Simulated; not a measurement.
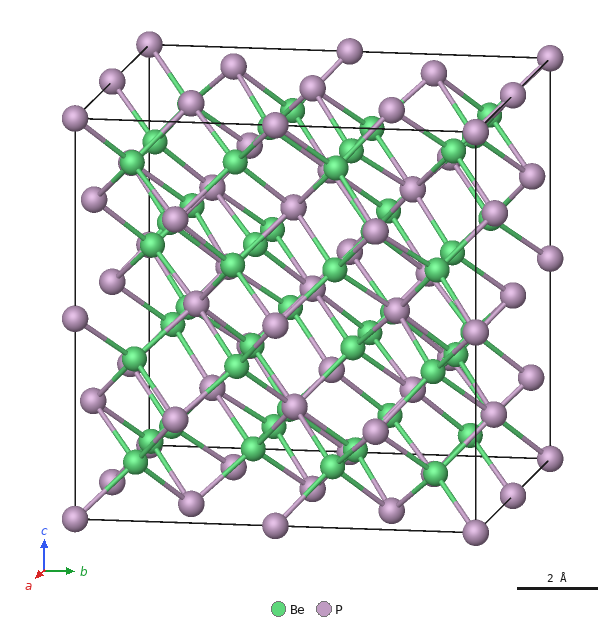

Ball-and-stick drawing of the structure, looking slightly off an axis. The conventional unit cell is drawn as a box.

Bond cut-offs: Be–P up to 2.64 Å (cut-off distances).

The composition is Be3P2.

Which atoms are bonded to Be?

Answer. Four P in a tetrahedral arrangement at about 2.2 Å.

Describe the environment of the P atoms.

Answer. Six Be at about 2.2 Å.

Is the bonded network molecular, chain-like, layered or three-dimensional?

Answer. The bonds build a three-dimensional framework.

Its origin is a structure listed in the Materials Project. Earlier steps of the study may have refined or changed the cell and positions. The program was used for an electronic-structure calculation on it.

Time and hardware: the PBE single point behind this (40 atoms in its input) took 45 s of wall time on one thread of Arm Neoverse V1, with a peak memory of 0.96 GiB. The host was shared, so the time is rough. The program was a development build.
